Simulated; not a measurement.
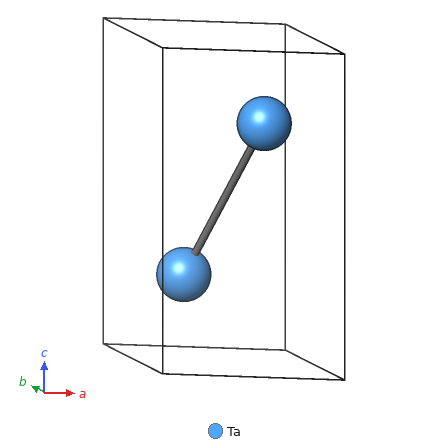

System: Ta, space group P6_3/mmc (No. 194). The picture shows the cell.

Starting cell:
```
CELL_PARAMETERS angstrom
2.90037 0.00000 0.00000
-1.45019 2.51180 0.00000
0.00000 0.00000 5.16627
ATOMIC_POSITIONS crystal
Ta 0.66667 0.33333 0.75000
Ta 0.33333 0.66667 0.25000
```

Method: one atom of a crystal moved over a plane, all else fixed, by plane-wave density functional theory with PAW datasets, free energies less that of the undisturbed cell. Level: PBEsol, no spin polarisation.

- wave cutoff: 420 eV
- k mesh: 18×18×10
- occupations: Gaussian
- smearing width: 0.15 eV
- k shift: (0, 0, 0) (mesh steps)
- start: as given
- moved atom: 1
- direction 1: (1, 0, 0) (Cartesian unit vector)
- direction 2: (0, 0, 1) (Cartesian unit vector)

What does the calculation give for the map of the energy change over displacement d2 and displacement d1? The grid: displacement d2 −0.45, −0.225, 0, 0.225, 0.45 Å; displacement d1 −0.45, −0.225, 0, 0.225, 0.45 Å.

At the origin the energy rises along one direction and falls along another, so the given structure is a saddle point in this plane. The energy change is least, −0.06 eV/cell, at displacement d2 of 0 Å and displacement d1 of −0.45 Å (and at symmetry-related or equal points), and largest, 0.99 eV/cell, at displacement d2 of −0.45 Å and displacement d1 of 0 Å (and at equivalent points).

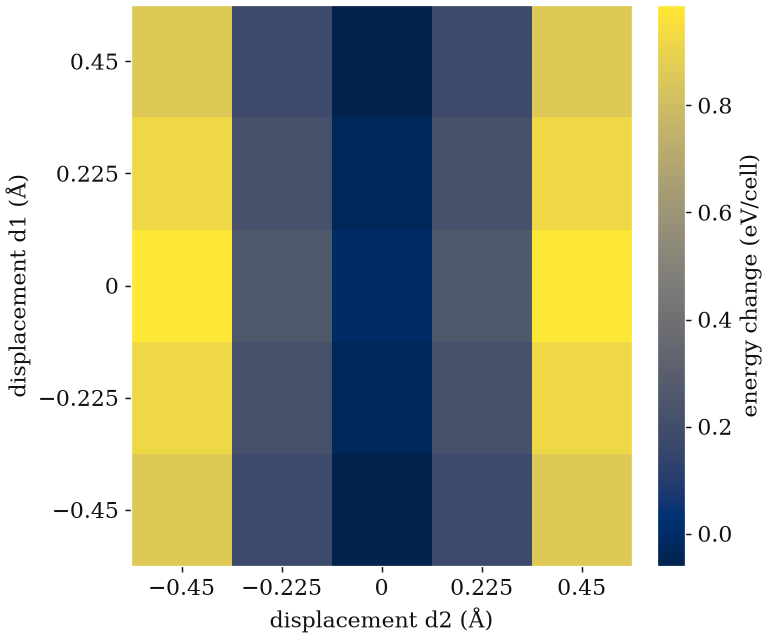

Note: reference crystal is not relaxed.

Timing: 9 of the runs behind this (PBEsol single point; inputs of 2 atoms) needed 6.6 to 51 s of wall time each (median 21 s), on one thread of Intel Xeon at 2.7 GHz. Launch command: `dft run input.yaml --threads 1 --pin off --max-ram 2560MiB --backend cpu --events-out ev --progress --plain --runs-dir out`. The hosts were shared with other jobs. The program was a development build.
